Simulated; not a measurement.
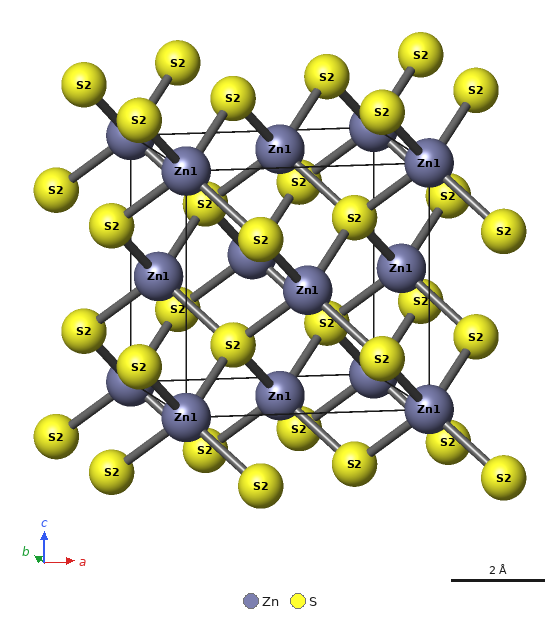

The starting point is a symmetric starting cell of ZnS. The picture is a ball-and-stick view of the conventional cell (4 times the calculation's cell), seen slightly off an axis. Lengths and directions refer to the drawn axes.

Level of theory: DFT PBE, scalar-relativistic, plane waves, PAW. Set-up: plane-wave cutoff 420 eV; k-point mesh 10 × 10 × 10; occupations gaussian; smearing width 0.02 eV; no spin polarisation.

Change: Atoms are displaced by 0.08 Å: S2 0.08 Å along −c, Zn1 0.08 Å along +c. No relaxation follows. The starting cell wasn't computed here and needn't be at equilibrium, so the pressure needn't be due to the change alone.

### What does the calculation give for the changed structure?

Near-neighbour distances before and after: S–Zn 2.342 → 2.259 to 2.432 Å. The space group (tolerance 0.01 Å) goes from F-43m (No. 216) to Imm2 (No. 44). The pressure is 2.1 GPa (not all of it need come from the change, since the unchanged cell can be under pressure at this level too). The principal stresses (compression positive) are 5.8 GPa along [1 1 0], 1.6 GPa along c, −1.1 GPa along [1 −1 0]. The largest forces, 0.85 eV/Å, act on Zn1 and S2; on S2 it points along +c. The forces point straight back along the displacements (cosine −1.00).

The PBE single point behind this (2 atoms in its input) took 20 s (wall time) on one thread (processor not recorded). Launch command: `dft run input.yaml --threads 1 --pin off --max-ram 1331MiB --backend cpu --events-out ev --progress --plain --runs-dir out`. The program was a development build.
